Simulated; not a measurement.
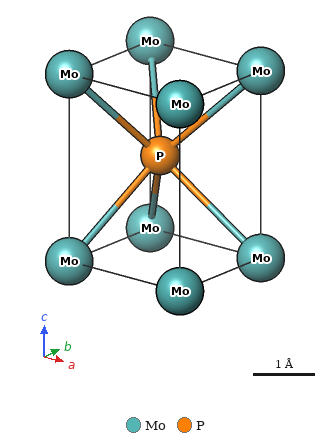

*The structure (ball-and-stick view of the cell of the calculation, seen slightly off an axis).*

Near neighbours in the crystal (not all of them lie inside the picture): Mo has 6 P at 2.44 Å; P has 6 Mo at 2.44 Å.

Phonon calculation, with input and output: MoP

- system: MoP (P-6m2, 2 atoms in the cell)
- method: DFT PBE, scalar-relativistic, plane waves, PAW, no spin polarisation

The structure derives from an entry of the Crystallography Open Database. It belongs to a series of runs on one base structure; here: zone-centre phonons at 7 GPa.

Input
```yaml
crystal:
  lattice:
    - [3.2042527062, 0.0, 0.0]
    - [-1.6021263531, 2.7749642437, 0.0]
    - [0.0, 0.0, 3.1745332054]
  atoms:
    - { symbol: Mo, position: [0.0, 0.0, 0.0] }
    - { symbol: P, position: [0.3333333333, 0.6666666667, 0.5] }
basis:
  ecutwfc: 420
kpoints:
  mp_grid: { grid: [18, 18, 14] }
hamiltonian:
  xc: pbe
scf:
  occupations: { method: fermi_dirac, width: 0.15 }
output:
  eigenvalues: true
phonons:
  method: dfpt
  eigenvectors: true
```

Command:
```bash
dft run input.yaml --threads 1 --pin off --max-ram 3072MiB --backend cpu --events-out ev --progress --plain --runs-dir out
```

What the program printed
```
zone centre: on kpoints.mp_grid the ground state, and the responses unless they are solved on pairs of k-points, stand on 728 of the mesh's 4536 k-points, reduced under 4 symmetry operations, with k and −k counted as one. Each operation leaves every solved displacement unchanged or reverses it
Engine: dft, x86_64-unknown-linux-gnu
Pseudopotentials: kind: paw
Pseudopotential: Mo, paw, valence charge 14, recommended cutoff 420 eV (normal), Mo.paw
Pseudopotential: P, paw, valence charge 5, recommended cutoff 420 eV (normal), P.paw
Functional definition: PBE
  parameter kappa = 0.804
  parameter beta = 0.06672455060314922
  exchange = pbe_x(kappa = kappa, mu = beta*pi^2/3)
  correlation = pbe_c(beta = beta)
Crystal: 2 atoms, lattice volume = 28.227 Å³
Basis set: ecut = 420 eV, 551 PW (Γ), exchange–correlation on 48×48×48 points (8 copies of the dense FFT grid, shifted against one another)
Bands: 14, of which v1, the nominal top of the filled ones, is band 10 counted from 1 (9 counted from 0)
Symmetry: 12 space group operations
k-points: 728 of 4536 (irreducible under 4 space group operations, time reversal used)
Non-local potential: Mo, projectors of the file, l = 0: 3, l = 1: 2, l = 2: 2, l = 3: 1
Non-local potential: P, projectors of the file, l = 0: 2, l = 1: 2, l = 2: 2
PAW form: soft (Blöchl's): semilocal exchange-correlation on the pseudo side does not see the compensation charge
PAW one-centre angular grid: Mo, 590 points (default); XC on 64 Gauss nodes
PAW one-centre angular grid: P, 110 points (default); XC on 64 Gauss nodes
Initial density: superposition of atomic densities (neutral atoms: chi_scale 0, normalization atom), corrected by the library's trained network
Initial wavefunctions: pseudopotential atomic-orbital guess
Functional: x = pbe(κ = 0.804, μ = 0.2195149727645171), c = pbe(β = 0.06672455060314922)
SCF iter   1: F=—  HF=-5713.077416 eV  |F-HF|=—  |Δ(HF+E_count)|=         —  Δρ=6.71e-3  dr2=5.14e-3  ethr=1.77e-3  ⟨swp⟩=5.0  Hψ=59582  notcnv=0
preconditioner: auto → none  [metal: Δε(μ)=0.039 eV  Ē_g=8.951 eV  σ=0.150 eV  W_gap=0.07  n_scr=8 (ndim 8)  ℏωp=23.2 eV  f_vac=0.000  D(μ)=0.78/eV (n_scr^D=2)  sad-step TF]
SCF iter   2: F=—  HF=-5713.078538 eV  |F-HF|=—  |Δ(HF+E_count)|=   1.12e-3  Δρ=4.00e-3  dr2=2.23e-3  ethr=2.70e-5  ⟨swp⟩=1.1  Hψ=16068  notcnv=0
SCF iter   3: F=—  HF=-5713.079125 eV  |F-HF|=—  |Δ(HF+E_count)|=   5.88e-4  Δρ=3.16e-4  dr2=1.70e-5  ethr=1.18e-5  ⟨swp⟩=2.1  Hψ=14180  notcnv=0
SCF iter   4: F=—  HF=-5713.079125 eV  |F-HF|=—  |Δ(HF+E_count)|=   2.49e-7  Δρ=6.75e-5  dr2=7.27e-7  ethr=8.93e-8  ⟨swp⟩=2.0  Hψ=16654  notcnv=0
SCF iter   5: F=—  HF=-5713.079125 eV  |F-HF|=—  |Δ(HF+E_count)|=   3.67e-7  Δρ=1.35e-5  dr2=3.38e-8  ethr=3.83e-9  ⟨swp⟩=2.7  Hψ=16366  notcnv=0
SCF iter   6: F=—  HF=-5713.079125 eV  |F-HF|=—  |Δ(HF+E_count)|=   1.16e-8  Δρ=2.38e-6  dr2=1.10e-9  ethr=1.78e-10  ⟨swp⟩=2.5  Hψ=15095  notcnv=0
SCF iter   7: F=—  HF=-5713.079125 eV  |F-HF|=—  |Δ(HF+E_count)|=  2.04e-10  Δρ=4.47e-7  dr2=4.74e-11  ethr=5.79e-12  ⟨swp⟩=2.6  Hψ=15482  notcnv=0
SCF iter   8: F=-5713.079125 eV  HF=-5713.079125 eV  |F-HF|=0.00e0  |Δ(HF+E_count)|=  7.28e-12  Δρ=3.63e-8  dr2=2.39e-13  ethr=1.00e-12  ⟨swp⟩=5.6  Hψ=39682  notcnv=0
SCF 1 converged in 8 iterations: F = -5713.079125 eV  dr2 = 2.39e-13
  greatest PAW one-centre occupation: 0.998 electrons in one spin orbital (limit 2), on the Mo atom at site 0 (counted from 0), in its partial waves of l = 0
DFPT response loops at Γ: preconditioner auto → Kerker (q_TF=auto, 2.554 Å⁻¹) (partly filled bands, converged f_vac=0.000); β = 1.00, the filter's whole step (`scf.mixing.beta` (0.50) is not read by the response loops under this deck's `scf.mixing.preconditioner`; to damp them name `kerker` or `kerker_dos`, under which they read `scf.mixing.beta`, and type it under 1.00, their step now; both keys bind the ground state too); Broyden in place of MSR1
SCF converged after 8 iterations
Free energy (F): -5713.079125 eV
Harris-Foulkes:  -5713.079125 eV  (|F-HF|=0.00e0)
Internal energy: -5713.021214 eV  (E = F + TS)
E sigma→0 (E₀):  -5713.050170 eV
Entropy (-TS):   -0.057911 eV (-28.956 meV/atom)
Fermi energy:    17.627716 eV
--- Per-component energies (eV) ---
  E_band       = -56.489502
  E_kinetic    = 518.750858
  E_local      = -1013.207652  (includes V_loc(G=0)·N_el)
  E_nonlocal   = 176.487289
  E_hartree    = 353.592784
  E_xc         = -247.999825
  E_vxc        = -293.878706  (∫ρ·V_xc dr)
  E_paw        = -3770.937799  (= ΣΔE_a)
  E_vpaw       = -151.826916  (= ΣTr[D̂ρ^β])
  E_aug_tail   = 0.000050  (compensation charges beyond the density's cutoff)
  E_ewald      = -1729.706919
  E_smearing   = -0.057911  (= −TS)
  E_closure    = 0.000000  (closes the sum)
  Σ components = -5713.079125   (vs F -5713.079125, Δ=0.00e0)
--- Band table (eV; the first three rows and the last of 728) ---
  k-point 0: bands = ["-43.5681", "-17.7275", "-17.5079", "-17.5079", "3.5714", "13.3317", "14.2569", "14.2569", "16.9154", "17.8925", "17.8925", "21.8248", "21.8248", "23.2227"]
  k-point 1: bands = ["-43.5670", "-17.7433", "-17.5065", "-17.5065", "3.6566", "13.2357", "14.2966", "14.2966", "16.8696", "17.6704", "17.6704", "22.0072", "22.0072", "23.2910"]
  k-point 2: bands = ["-43.5641", "-17.7876", "-17.5027", "-17.5027", "3.9061", "12.9001", "14.4102", "14.4102", "16.8618", "17.1651", "17.1651", "22.2661", "22.2661", "23.4837"]
  k-point 727: bands = ["-43.5125", "-17.9575", "-17.7616", "-17.6238", "6.5420", "11.2861", "11.6398", "14.1711", "15.7730", "19.4238", "19.8209", "20.7536", "23.2046", "23.6332"]
--- Phonons (Γ-DFPT): 4 representative perturbations + reference, on 728 of 4536 k-points (Σ response iterations 12) ---
  k mesh reduced under 4 symmetry operations, with k and −k counted as one. Each operation leaves every solved displacement unchanged or reverses it
  ASR residual: 1.349e-3 → 0.000e0 eV/Å²; symmetrization residual: 4.625e-6 eV/Å²
  ASR residual per site (eV/Å²): 1.35e-3 9.33e-6
  Γ frequencies (cm⁻¹): 0.00 0.00 0.00 412.09 413.96 413.96
  non-analytic LO–TO correction: not included (Born effective charges unavailable; polar crystals: no LO–TO splitting at Γ)
```

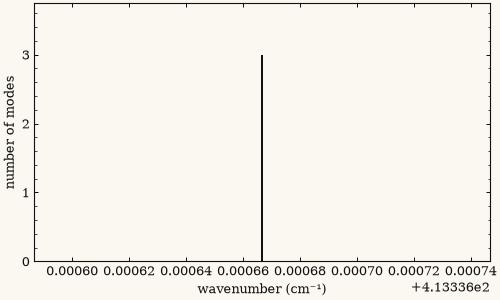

*Optical phonons at the zone centre (no LO–TO term); neighbouring modes closer than 3 cm⁻¹ are counted in one stick.*

3 modes from 412 to 414 cm⁻¹, none imaginary.

Results in brief

```json
{"quantity": "outcome", "value": "converged"}
{"quantity": "space group (tolerance 0.01 Å)", "value": "P-6m2 (187)"}
{"quantity": "electrons treated", "value": "19"}
{"quantity": "free energy", "value": "−5713.0791 eV"}
{"quantity": "Fermi energy", "value": "17.628 eV"}
{"quantity": "gap on the k-point mesh", "value": "none (metallic)"}
{"quantity": "hardware", "value": "1 thread of AMD EPYC (Zen 3), 32 GiB of memory available, shared host"}
{"quantity": "wall time", "value": "1.8 min"}
{"quantity": "peak memory", "value": "1.1 GiB"}
```

Results are sensitive to the k-point mesh.
